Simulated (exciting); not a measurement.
## Energy of Tc along an even scaling of the cell

System: Tc (P6₃/mmc, 2 atoms in the cell).
Method: Kohn-Sham DFT of a periodic cell, PBEsol, all-electron LAPW+lo, shipped species files, no spin polarisation (exciting sodium).

The 7 runs differ only in the geometry, by an even scaling of the cell at fixed fractional positions. The structure derives from an entry of the Crystallography Open Database.

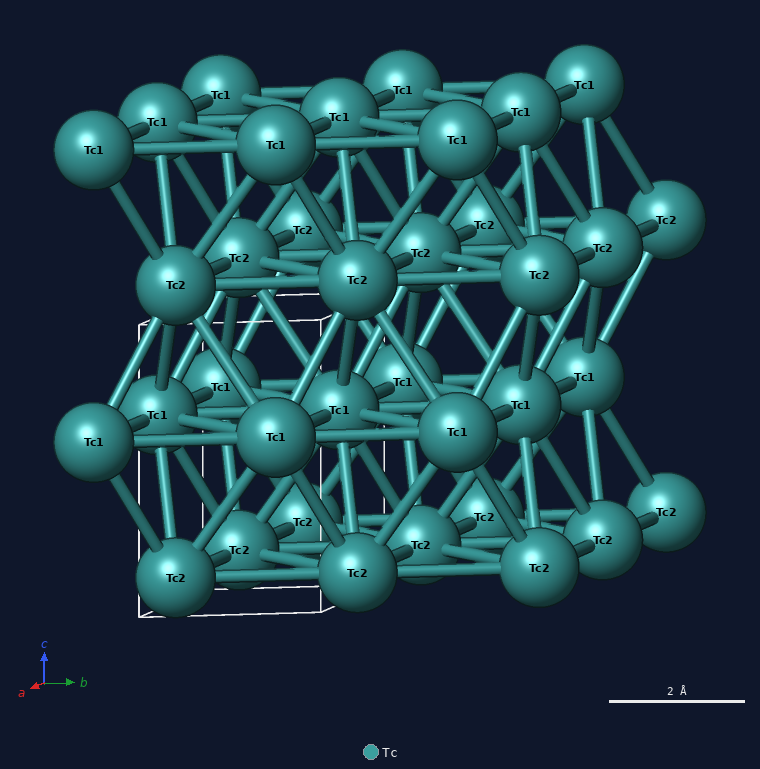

Figure 1. The structure of run 4 (ball-and-stick view of the cell of the calculation, repeated 3 × 3 × 2, seen slightly off an axis; atoms are numbered from 1 in the order of the input).

## Input of run 4
```
<input>
  <title>Tc</title>
  <structure speciespath="./" tshift="false">
    <crystal scale="1">
      <basevect>5.177849581475 0.000000000000 0.000000000000</basevect>
      <basevect>-2.588924790737 4.484149274590 0.000000000000</basevect>
      <basevect>0.000000000000 0.000000000000 8.311015496104</basevect>
    </crystal>
    <species speciesfile="Tc.xml" rmt="2.3">
      <atom coord="0.666666666700 0.333333333300 0.750000000000"/>
      <atom coord="0.333333333300 0.666666666700 0.250000000000"/>
    </species>
  </structure>
  <groundstate do="fromscratch" ngridk="11 11 6" rgkmax="9" gmaxvr="14" lmaxapw="10" lmaxmat="10" lmaxvr="8" xctype="GGA_PBE_SOL" stype="Fermi Dirac" swidth="0.00183747" nempty="18" ValenceRelativity="iora*" epsengy="1e-05" epspot="1e-05" maxscl="60" tforce="true" outputlevel="normal"/>
</input>
```

Command:
```bash
OMP_NUM_THREADS=1 exciting_smp
```

Run 6 has the same physical settings and fractional positions; its lattice vectors (Å) are:
```
   2.776057    0.000000    0.000000
  -1.388028    2.404136    0.000000
   0.000000    0.000000    4.455875
```

## Results, with one run withheld

| run | volume per atom (Å³) | free energy per atom, from the lowest run given (meV) |
| --- | --- | --- |
| 1 | 13.440 | 26.65 |
| 2 | 13.726 | 6.71 |
| 3 | 14.011 | 0.00 |
| 4 | 14.297 | 5.26 |
| 5 | 14.583 | 21.51 |
| 6 | 14.869 | ? |
| 7 | 15.155 | 81.41 |

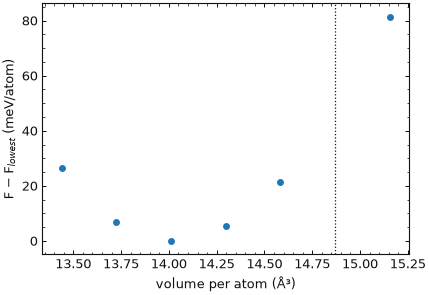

Figure 2. Free energy per atom of the runs given; the dotted line marks run 6.

What should run 6 give?

A cubic polynomial in V^(−2/3) (the Birch–Murnaghan form), fitted to the 6 runs given, misses them by at most 0.09 meV per atom. With x = V^(−2/3) − 0.17066 Å⁻², it reads F = 1.8977 − 2866 x + 1.0861e+06 x² + 1.4211e+06 x³ (meV per atom). At run 6 it gives 47.12 meV per atom, and the run itself gives 47.27. The fit has its minimum at 14.022 Å³ per atom, where V d²F/dV² gives 328 GPa. Cell shape and fractional positions are held, so this is the stiffness under even scaling; the relaxed bulk modulus wasn't computed.

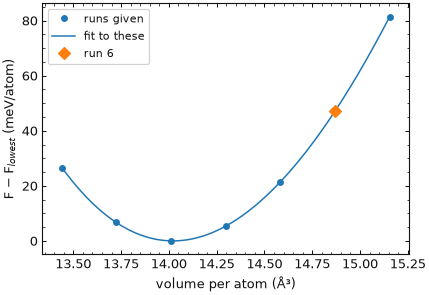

Figure 3. The fit and the withheld run.

## Some lines of the output (run 6)
```
[...]
 DOS at Fermi energy (states/Ha/cell)       :        56.08779416
 Absolute change in total energy   (target) :  0.436455E-03  ( 0.100000E-04)
 Total energy                               :     -8568.89970502
 Fermi energy                               :         0.48129853
 DOS at Fermi energy (states/Ha/cell)       :        56.08780779
 Absolute change in total energy   (target) :  0.273391E-03  ( 0.100000E-04)
 Total energy                               :     -8568.89971324
 DOS at Fermi energy (states/Ha/cell)       :        56.08780394
 Absolute change in total energy   (target) :  0.821472E-05  ( 0.100000E-04)
 Total energy                               :     -8568.89971229
 DOS at Fermi energy (states/Ha/cell)       :        56.08780493
 Absolute change in total energy   (target) :  0.942291E-06  ( 0.100000E-04)
 Total energy                               :     -8568.89971215
 DOS at Fermi energy (states/Ha/cell)       :        56.08780495
```

Wall time of the runs with 2 atoms in the input: PBEsol single point, 84 s; PBEsol equation of state (6 runs), 85 to 99 s each. They ran on one thread of Arm Neoverse V1. Each time covers all that its run computed. The hosts were shared, so the times are rough.
